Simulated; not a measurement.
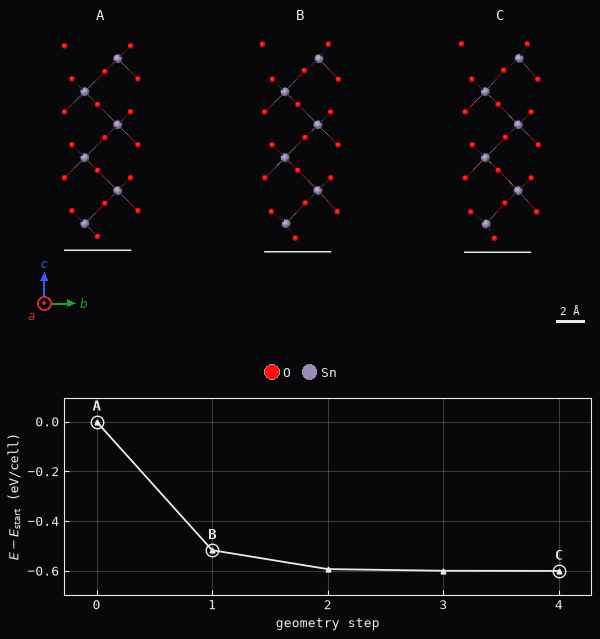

Frames of a relaxation of a slab of composition SnO$_{2}$ (cut from the P4_2/mnm phase), marked on the history of the run. The picture is a ball-and-stick view of the 2 × 1 repeat of the cell, outlined in the plane, without the vacuum (origin shifted), seen along the a axis.

Case: (0 1 0) slab, atoms relaxed. The slab is the (0 1 0) face of SnO2.

Method: DFT r2SCAN, scalar-relativistic, plane waves, PAW.

Input file:
```yaml
crystal:
  lattice:
    - [3.2007107582, 0.0, 0.0]
    - [0.0, 4.7598181121, 0.0]
    - [0.0, 0.0, 28.7474440778]
  atoms:
    - { symbol: O, position: [0.0, 0.6941376429, 0.260892759] }
    - { symbol: Sn, position: [0.5, 0.5, 0.2930225727] }
    - { symbol: O, position: [0.0, 0.3058623571, 0.3251523864] }
    - { symbol: O, position: [0.5, 0.8058623571, 0.3436837299] }
    - { symbol: Sn, position: [0.0, 0.0, 0.3758135436] }
    - { symbol: O, position: [0.5, 0.1941376429, 0.4079433573] }
    - { symbol: O, position: [0.0, 0.6941376429, 0.4264747009] }
    - { symbol: Sn, position: [0.5, 0.5, 0.4586045145] }
    - { symbol: O, position: [0.0, 0.3058623571, 0.4907343282] }
    - { symbol: O, position: [0.5, 0.8058623571, 0.5092656718] }
    - { symbol: Sn, position: [0.0, 0.0, 0.5413954855] }
    - { symbol: O, position: [0.5, 0.1941376429, 0.5735252991] }
    - { symbol: O, position: [0.0, 0.6941376429, 0.5920566427] }
    - { symbol: Sn, position: [0.5, 0.5, 0.6241864564] }
    - { symbol: O, position: [0.0, 0.3058623571, 0.6563162701] }
    - { symbol: O, position: [0.5, 0.8058623571, 0.6748476136] }
    - { symbol: Sn, position: [0.0, 0.0, 0.7069774273] }
    - { symbol: O, position: [0.5, 0.1941376429, 0.739107241] }
basis:
  ecutwfc: 500
kpoints:
  mp_grid: { grid: [8, 6, 1] }
hamiltonian:
  xc: r2scan
scf:
  occupations: { method: gaussian, width: 0.05 }
output:
  forces: true
  eigenvalues: true
  write_density: true
  write_potential: true
  elf: true
  volumetric_format: npy
relax:
  adjacent_minimum: "off"
  f_tol: 0.02
  max_steps: 60
efield:
  axis: 3
  dipole_correction: true
  ramp_width: 0.04
```

Command:
```bash
dft run input.yaml --threads 2 --pin off --max-ram 5120MiB --backend cpu --events-out ev --progress --plain --runs-dir out
```

What happens along the run?

Answer. Over 4 geometry steps the energy falls by 0.600 eV per cell of the calculation. Largest force component: 2.5 eV/Å at the start, 0.013 eV/Å at the end. The largest moves relative to the structure's centre, 0.27 Å, are those of O1 and O18. O1 goes at 58° to the normal (−c side). By element the largest moves are O 0.27 Å, Sn 0.10 Å. The cell doesn't change. Some distances before and after: O1–Sn2 2.066 → 1.998 Å, O16–Sn17 2.066 → 2.129 Å, O15–Sn17 2.059 → 2.026 Å, O3–Sn5 2.059 → 2.039 Å. Bond angles that change, for instance: O1–Sn2–O3 180.0° → 165.5°, O1–Sn2–O4 90.0° → 100.8°, Sn2–O1–Sn2 101.5° → 106.4°. Cost: 16 min on 2 threads of Intel(R) Xeon(R) Processor @ 2.50GHz (Skylake/Cascade Lake) (shared host), peak memory 2.2 GiB. From step 0 to 1: O atoms move most (0.19 Å), energy −0.517 eV per cell of the calculation. From step 1 to 4: O atoms move most (0.07 Å), energy −83.5 meV per cell of the calculation.
